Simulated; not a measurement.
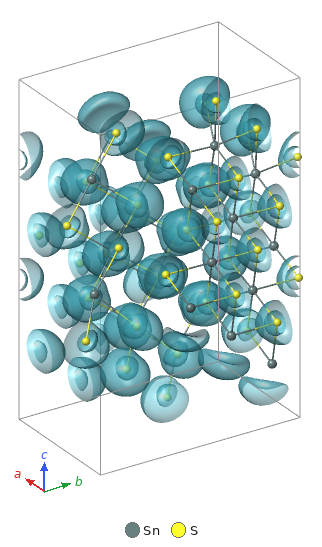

*SnS₂ (slab). Isosurface of the electron localisation function at 0.75 (cyan), seen at an oblique angle. Only the valence region is drawn (cores and ρ < 0.01 e/Å³ removed). Sticks mark near contacts.*

Method: DFT PBE+D3(BJ), scalar-relativistic, plane waves, PAW.

Core electrons are frozen (PAW), and the valence fields are smoothed inside the atomic spheres.

**What do the ELF domains correspond to?**

The surface consists of two lobes on Sn, pointing away from the bonds (lone pairs) and 16 regions wrapped around S (the valence shell of each), counted in one cell of 24 atoms. Counts are for one cell; the picture repeats the cell along the surface. Along the contacts the grid gives the following. Sn–S (2.48 Å): the ELF peaks at about 0.85 in the valence shell of S, 0.8 Å from its nucleus, and is about 0.50 at the midpoint. Sn–S (2.57 Å): the ELF peaks at about 0.85 in the valence shell of S, 0.8 Å from its nucleus, and is about 0.55 at the midpoint.

Time and hardware: the PBE+D3(BJ) relaxation behind this (24 atoms in its input) took 25 min of wall time on 2 threads of Arm Neoverse V2, with a peak memory of 2.2 GiB. The host was shared, and the program was a development build.
